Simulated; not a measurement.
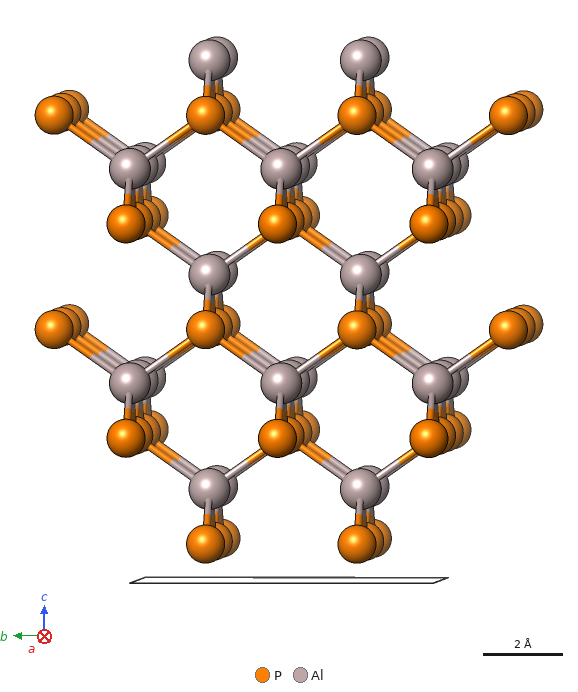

Reference structure: a (1 0 0) slab of AlP as cut from the relaxed bulk. A ball-and-stick model of the 2 × 2 repeat of the cell, outlined in the plane, without the vacuum, seen from a free direction.

Theory: DFT PBEsol, scalar-relativistic, plane waves, PAW. Settings: plane-wave cutoff 420 eV; occupations gaussian; no spin polarisation. The k-mesh is chosen for each cell (8×8×8, 7×7×1). Smearing widths differ between the runs.

Now this is done to it. The atoms of the slab are relaxed at the bulk's in-plane cell.

Input
```yaml
crystal:
  lattice:
    - [3.8681183919, 0.0, 0.0]
    - [0.0, 3.8681183919, 0.0]
    - [0.0, 0.0, 27.3082773539]
  atoms:
    - { symbol: P, position: [0.0, 0.5, 0.2746420033] }
    - { symbol: Al, position: [0.5, 0.5, 0.3247215581] }
    - { symbol: P, position: [0.5, 0.0, 0.374801113] }
    - { symbol: Al, position: [0.0, 0.0, 0.4248806678] }
    - { symbol: P, position: [0.0, 0.5, 0.4749602226] }
    - { symbol: Al, position: [0.5, 0.5, 0.5250397774] }
    - { symbol: P, position: [0.5, 0.0, 0.5751193322] }
    - { symbol: Al, position: [0.0, 0.0, 0.625198887] }
    - { symbol: P, position: [0.0, 0.5, 0.6752784419] }
    - { symbol: Al, position: [0.5, 0.5, 0.7253579967] }
basis:
  ecutwfc: 420
kpoints:
  mp_grid: { grid: [7, 7, 1] }
hamiltonian:
  xc: pbesol
scf:
  occupations: { method: gaussian, width: 0.05 }
output:
  forces: true
  eigenvalues: true
relax:
  adjacent_minimum: "off"
  f_tol: 0.02
  max_steps: 60
efield:
  axis: 3
  dipole_correction: true
  ramp_width: 0.04
```

Run as
```bash
dft run input.yaml --threads 1 --pin off --max-ram 2560MiB --backend cpu --events-out ev --progress --plain --runs-dir out
```

> Predict the response.

The surface energy (mean of the two faces) falls from 2.54 to 2.53 J/m². The top spacing, between the Al and P planes, goes from 1.37 to 1.39 Å (+1.5 %), the bottom one (P to Al) from 1.37 to 1.31 Å (−4.0 %). The work function of the top face goes from 4.87 to 4.86 eV. The cell doesn't change. P1 moves most relative to the layer's centre: 0.035 Å along the normal (+c). Largest moves by element: P 0.035 Å, Al 0.024 Å. Some distances before and after: Al–P 2.369 → 2.337 to 2.387 Å.

Wall-clock times, where recorded: PBEsol single point (2 runs, 2 to 10 atoms), 3.4 to 33 s each; PBEsol relaxation (10 atoms), 87 s. They ran on one thread of Arm Neoverse V1 or Arm Neoverse V2. This isn't a like-for-like benchmark. The hosts were shared, so the times are rough. The program was a development build.
